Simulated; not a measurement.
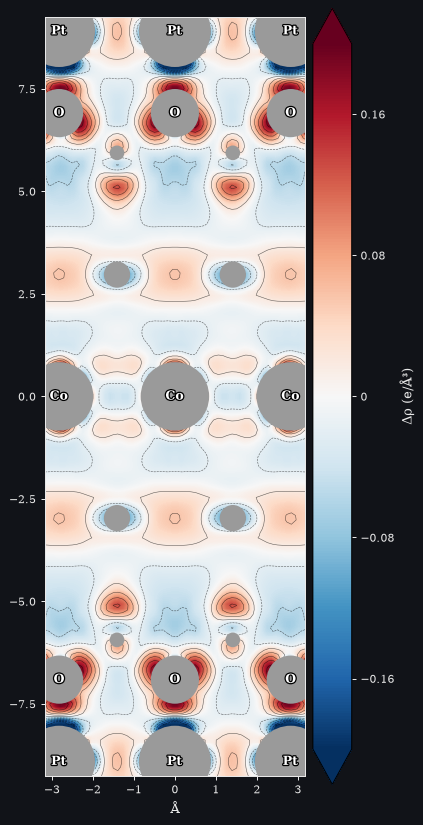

*CoPtO₂. Bonding charge density, ρ(crystal) − Σ ρ(neutral atoms): a map on the (100) plane of the conventional cell, with grey discs over the atomic cores. Cores are masked to 0.8 Å (Co), 0.9 Å (Pt) and 0.6 Å (O).*

Space group R-3m; the calculation finds a residual pressure of about 6 GPa at this fixed cell; computed without spin polarisation. It comes out metallic at this level (no spin, no Hubbard term), which in such compounds can be an artefact. The cell comes from a database of computed structures, not from a measurement.

The calculation used DFT PBE, scalar-relativistic, plane waves, PAW.

The plotted fields are those of the smooth pseudo-waves, so they aren't physical inside the PAW spheres.

Input file:

```
crystal:
  lattice:
    - [1.4122699173, 0.8153744169, 5.9393891094]
    - [-1.4122699173, 0.8153744169, 5.9393891094]
    - [0.0, -1.6307488338, 5.9393891094]
  atoms:
    - { symbol: Co, position: [0.5, 0.5, 0.5] }
    - { symbol: Pt, position: [0.0, 0.0, 0.0] }
    - { symbol: O, position: [0.88775597, 0.88775597, 0.88775597] }
    - { symbol: O, position: [0.11224403, 0.11224403, 0.11224403] }
basis:
  ecutwfc: 420
  fft_grid_basis: typed
kpoints:
  mp_grid: { grid: [12, 12, 12] }
hamiltonian:
  xc: pbe
scf:
  occupations: { method: gaussian, width: 0.05 }
output:
  forces: true
  stress: true
  eigenvalues: true
  bader: true
  write_density: true
  volumetric_format: npy
  elf: true
```

Launched as:

```sh
dft run input.yaml --threads 1 --pin off --max-ram 2560MiB --backend cpu --events-out ev --progress --plain --runs-dir out
```

The picture shows the conventional cell (a = 2.82 Å, b = 2.82 Å, c = 17.82 Å, α = 90.00°, β = 90.00°, γ = 120.00°).

Read the map: where is density gained and where lost?

Answer. Co–O (1.90 Å): Δρ is +0.012 e/Å³ at the midpoint (close to a masked core, so read it with care) (this contact isn't in the plane drawn). O–Pt (2.00 Å): Δρ is −0.12 e/Å³ at the midpoint (close to a masked core, so read it with care). Co–Co (2.82 Å): Δρ is −0.04 e/Å³ at the midpoint. Pt–Pt (2.82 Å): Δρ is +0.06 e/Å³ at the midpoint. Over the whole cell, outside the masked cores, the largest gain lies at the edge of the masked core of O, and the largest loss lies at the edge of the masked core of Pt. In all about 0.27 e an atom is rearranged against the free atoms. Bader charges: Co +1.36, Pt +0.46 and O −0.91 e.

Does the calculation give a gap?

Answer. It is metallic at this level of theory.

Run time: 47 s on 1 thread of Arm Neoverse V1 (shared host), peak memory 0.5 GiB.
